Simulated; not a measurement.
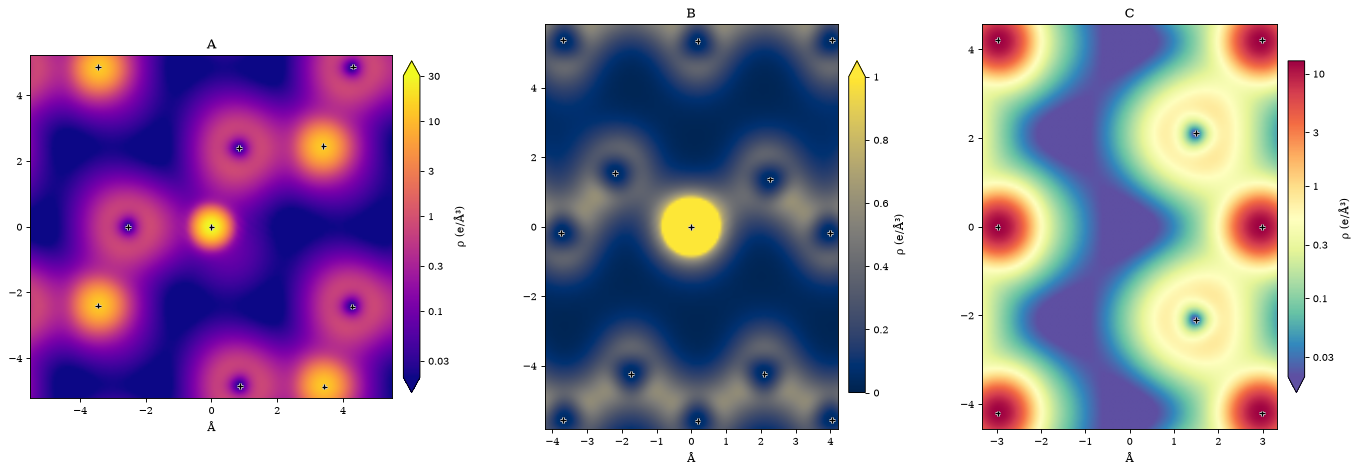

The valence pseudo-density of 3 systems, each on a plane through atoms (crosses mark nuclei in the plane).

Level of theory: DFT PBE, scalar-relativistic, plane waves, PAW.

System 1: Si15Te (cell charge +1, with a compensating background) (cell with a defect), the (101̄) plane of the calculation cell. The program warned that a starting moment wasn't kept; spin-polarised, but the moments vanished.

```cif
data_structure
_symmetry_space_group_name_H-M 'P 1'
_symmetry_Int_Tables_number 1
_cell_length_a 7.7359
_cell_length_b 7.7359
_cell_length_c 7.7359
_cell_angle_alpha 60.000
_cell_angle_beta 60.000
_cell_angle_gamma 60.000
_cell_volume 327.35
loop_
_atom_site_label
_atom_site_type_symbol
_atom_site_fract_x
_atom_site_fract_y
_atom_site_fract_z
_atom_site_occupancy
Te1 Te 0.13243 0.09666 0.13681 1
Si1 Si 0.11662 0.62952 0.12064 1
Si2 Si 0.62398 0.12941 0.12128 1
Si3 Si 0.63178 0.62993 0.12048 1
Si4 Si 0.11704 0.12921 0.62823 1
Si5 Si 0.11662 0.62951 0.63591 1
Si6 Si 0.62400 0.12943 0.62803 1
Si7 Si 0.62099 0.63177 0.62497 1
Si8 Si 0.27478 0.67043 0.27874 1
Si9 Si 0.25670 0.26547 0.26093 1
Si10 Si 0.74441 0.75736 0.25265 1
Si11 Si 0.71518 0.26593 0.26079 1
Si12 Si 0.24867 0.75716 0.74842 1
Si13 Si 0.25672 0.26545 0.71961 1
Si14 Si 0.74440 0.75737 0.74826 1
Si15 Si 0.74488 0.25966 0.74910 1
```

System 2: MgIn15P16 (cell charge −1, with a compensating background) (cell with a defect), the (11̄0) plane of the calculation cell. 

System 3: InP, the (011) plane of the conventional cell. Space group F-43m; a cell that goes back to a database of computed crystals (as listed there, or changed since), not necessarily the ambient phase.

### Which map belongs to which system?

Panel A is system 2, MgIn15P16: the plane holds Mg, In and P. Mg–P (2.54 Å): the density is about 0.34 e/Å³ at the midpoint. Panel B is system 1, Si15Te: the plane holds Te and Si. Si–Si (2.32 Å): ρ is about 0.59 e/Å³ halfway. Panel C is system 3, InP: the plane holds In and P. In–P (2.58 Å): ρ at the midpoint is about 0.43 e/Å³.

Wall time of the runs: PBE cell relaxation (2 atoms), 23 s; PBE relaxation (2 runs, 16 to 32 atoms), 67 s to 2.6 min each. They ran on 4 threads of Intel Xeon at 2.1 GHz (Emerald Rapids). Launch command: `dft run input.yaml --threads 4 --pin off --max-ram 8192MiB --backend cpu --events-out ev --progress --plain --runs-dir out`. This isn't a like-for-like benchmark. The hosts were shared, and the program was a development build.
